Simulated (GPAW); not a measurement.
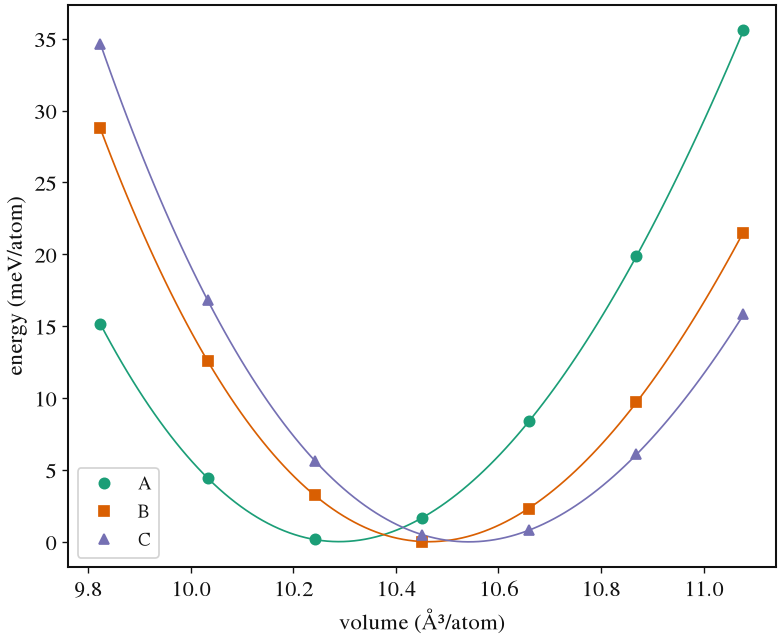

The picture above shows the energy against volume, with one curve for each functional, for AlN (space group P6_3mc). The labels are replaced by letters. In alphabetical order the cases are: LDA; PBEsol; r2SCAN.

Calculation (GPAW 26.7.0): PAW DFT in plane waves, on a grid or in atomic orbitals, no spin polarisation; energies at scaled volumes of the given cell, shape and fractions fixed, counted from the fit's minimum, third-order Birch-Murnaghan fit. All runs: no spin polarisation.

occupations Fermi–Dirac; smearing width 0.05 eV; wave cutoff 800 eV.

Which letter stands for which functional?

A: LDA; B: r2SCAN; C: PBEsol.

Note: the fit and the printed pressures may not fully agree, or the minimum may lie near the end of the range (r2SCAN); the atomic fractions, and in a volume scan the shape, are frozen while scaling, which makes layered, chain and framework solids too stiff.

Timing: 3 timed runs behind this (inputs of 4 atoms) needed 1.7 to 3.5 min of wall time each, on 1 to 4 threads or MPI ranks of Arm Neoverse V1 or Arm Neoverse V2. The hosts were shared with other jobs.
